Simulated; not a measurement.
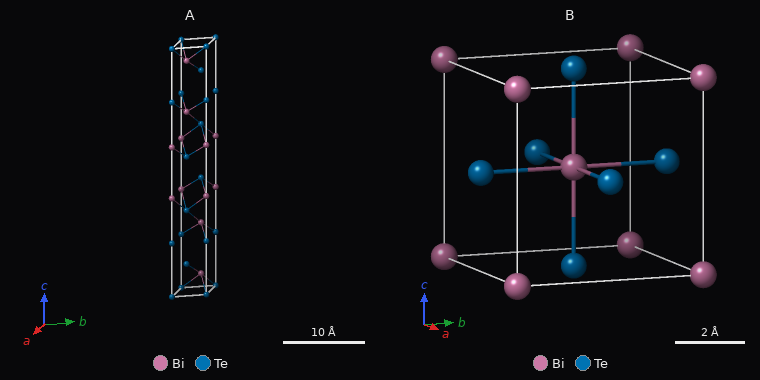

Two structures of Bi2Te3, each relaxed to rest (conventional cells in solid outline, small ones repeated, not to one scale). Method: DFT PBE, scalar-relativistic, plane waves, PAW, without spin polarisation.

### Describe A and B.

A: 15 atoms a cell on a rhombohedral (trigonal R) lattice, R-3m. B: 5 atoms a cell on a primitive cubic lattice, Pm-3m.

### A or B: which is lower in energy?

A is lower, by 830 meV/atom at this level of theory (energies at zero smearing). Volumes: A 36.7, B 40.2 Å³/atom.

One or both may be structure types tried for this composition rather than known phases.

One of the runs behind this, the PBE single point, took 55 s of wall time on one thread of Intel Xeon 6975P-C (Granite Rapids). Shared host; development build.
